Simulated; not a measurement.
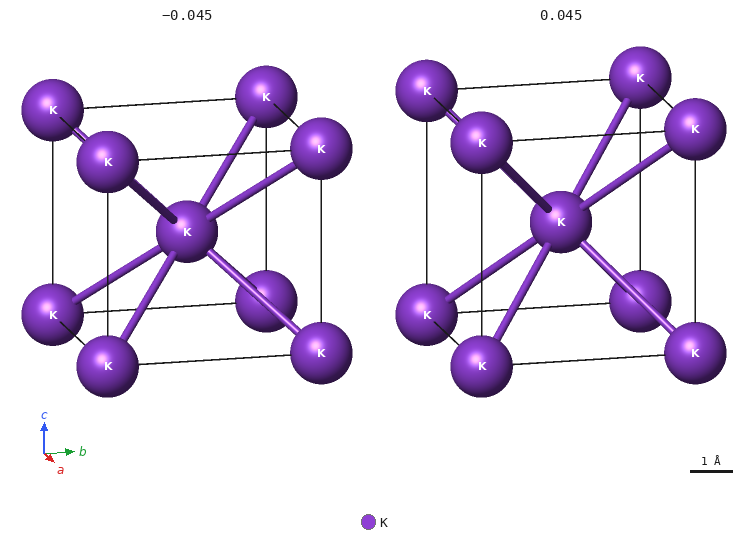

Solid K (set up in Im-3m), under strain along c alone (the other axes held, atoms fixed by symmetry), with energies (extrapolated to zero smearing) counted from the relaxed crystal, which is the row at zero. The picture shows the first and the last member. A ball-and-stick model of the cell of the calculation, seen slightly off an axis.

Computed with an electronic-structure code: DFT PBE, scalar-relativistic, plane waves, PAW. (plane-wave cutoff 420 eV; k-point mesh 8 × 8 × 8; occupations gaussian; smearing width 0.1 eV; no spin polarisation)

```json
{"strain": "−0.045", "energy (meV/atom)": "1.61", "a (Å)": "5.283", "c (Å)": "5.045"}
{"strain": "−0.03", "energy (meV/atom)": "?", "a (Å)": "?", "c (Å)": "?"}
{"strain": "−0.015", "energy (meV/atom)": "0.15", "a (Å)": "5.283", "c (Å)": "5.203"}
{"strain": "0.0", "energy (meV/atom)": "0.00", "a (Å)": "5.283", "c (Å)": "5.283"}
{"strain": "0.015", "energy (meV/atom)": "0.11", "a (Å)": "5.283", "c (Å)": "5.362"}
{"strain": "0.03", "energy (meV/atom)": "0.43", "a (Å)": "5.283", "c (Å)": "5.441"}
{"strain": "0.045", "energy (meV/atom)": "0.94", "a (Å)": "5.283", "c (Å)": "5.520"}
```

Estimate the missing row from the others, and compare with the calculation.

A parabola through three neighbouring rows (−0.045, −0.015, 0.0) gives, with Lagrange weights, (0.3333)(1.61) + (1.0000)(0.15) + (−0.3333)(0.00) = 0.69 meV/atom. The calculation gives 0.65 meV/atom (a = 5.283 Å, c = 5.124 Å). The estimate is 0.04 meV/atom too high. From the first member to the last: K–K 4.507 → 4.645 Å.

The whole series:

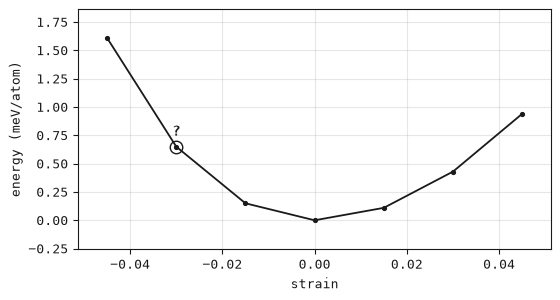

Time and hardware: 7 of the runs behind this (PBE single point; inputs of 2 atoms) needed 5.9 to 13 s of wall time each (median 12 s), on one thread (processor not recorded). Launch command: `dft run input.yaml --threads 1 --pin off --max-ram 1331MiB --backend cpu --events-out ev --progress --plain --runs-dir out`. The program was a development build.
